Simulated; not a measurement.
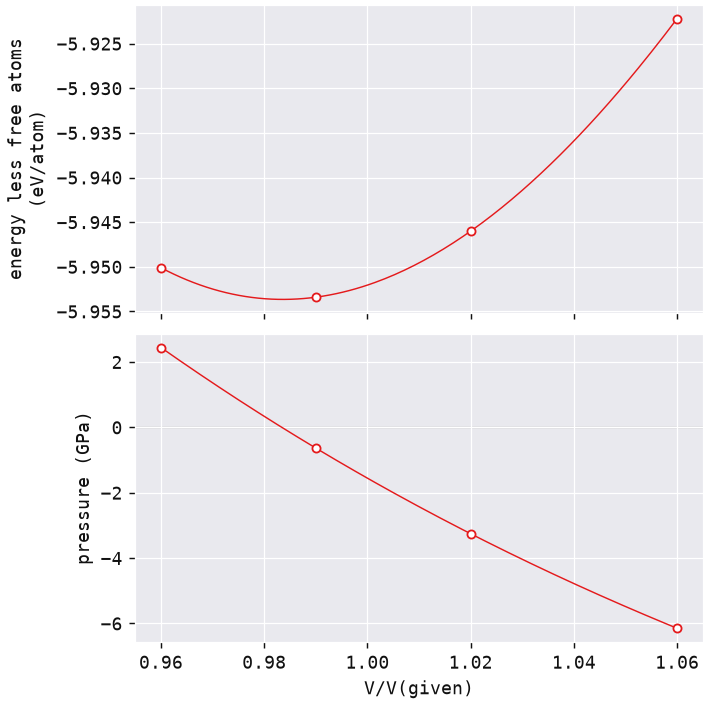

The plot gives the computed energy less free atoms and pressure against V/V(given) for Si, space group Fd-3m (No. 227).

Cell as given: a = 3.840 Å, b = 3.840 Å, c = 3.840 Å, α = 60.00°, β = 60.00°, γ = 60.00°; 2 atoms.

Method: periodic Kohn-Sham DFT of a crystal at fixed atoms, scaled to the stated factor times the given cell; pressure positive in compression, energy less spherical unpolarised free atoms. Level: LDA.

- method: all-electron LAPW
- relativity: scalar
- k mesh: 11×11×11
- occupations: Fermi–Dirac
- smearing width: 0.08 eV
- basis error target: 0.25 (meV/atom)
- nucleus: Gaussian

V(given) is 20.02 Å³/atom.

Where does the curve of the energy less free atoms have its lowest point?

The lowest computed point is at V/V(given) 0.99 (−5.9534 eV/atom).

Read off the course of the pressure.

It falls from 2.444 GPa at V/V(given) 0.96 to −6.148 GPa at 1.06, and changes sign near 0.98.

Cost: 4 timed runs behind this (inputs of 2 atoms) took 8.2 to 8.6 s of wall time each, on one thread of Arm Neoverse V2. The hosts were shared with other jobs. The program was a development build.
